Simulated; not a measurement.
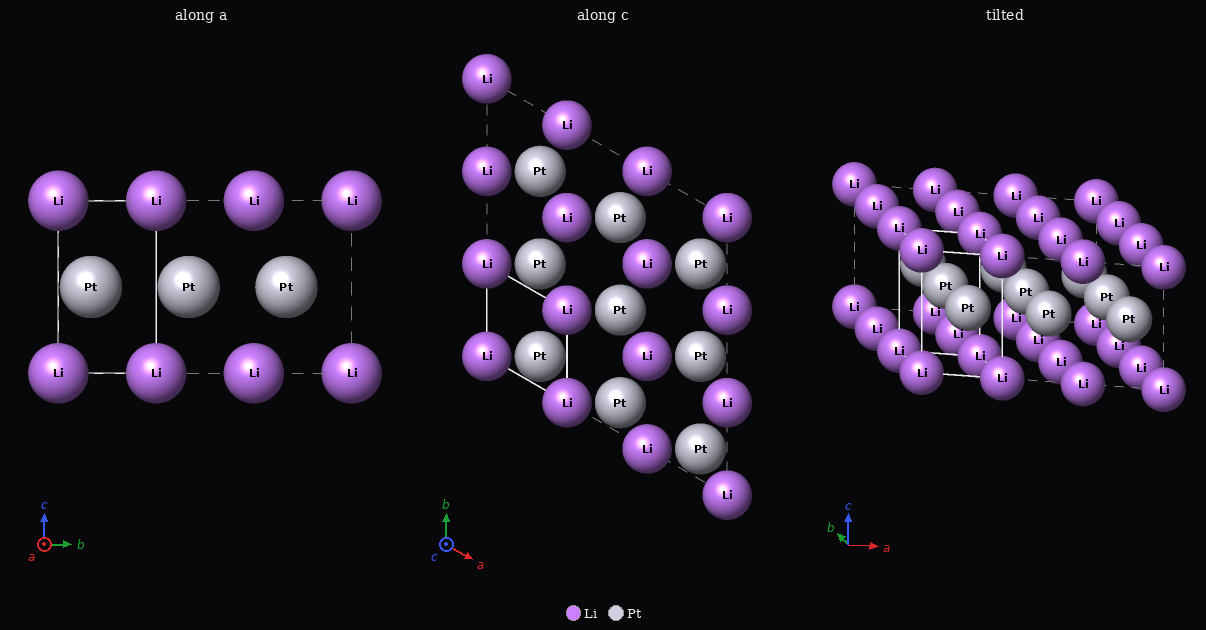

Spheres-only representation of a periodic structure, projected along the a axis, along the c axis and slightly off an axis. Solid lines give the conventional unit cell, repeated here 3×3×1 times.

What can be read from this drawing?

This is LiPt. The structure has P-6m2 (No. 187) symmetry and a primitive hexagonal lattice. The cell comprises 1 formula unit: 1 Li, 1 Pt. About every Li there are six Li and six Pt in an anticuboctahedral arrangement. The Pt atoms are each bonded to six Li and six Pt in an anticuboctahedral arrangement.

The structure comes from a structure as deposited in the Crystallography Open Database. The final geometry of a relaxation with DFT, r2SCAN, PAW with the program's default frozen-core files, scalar-relativistic is shown.

Timing: the run behind this (2 atoms in its input) took 30 s on one thread (processor not recorded). Command: `dft run input.yaml --threads 1 --pin off --max-ram 2048MiB --backend cpu --events-out ev --progress --plain --runs-dir out`. The program was a development build.
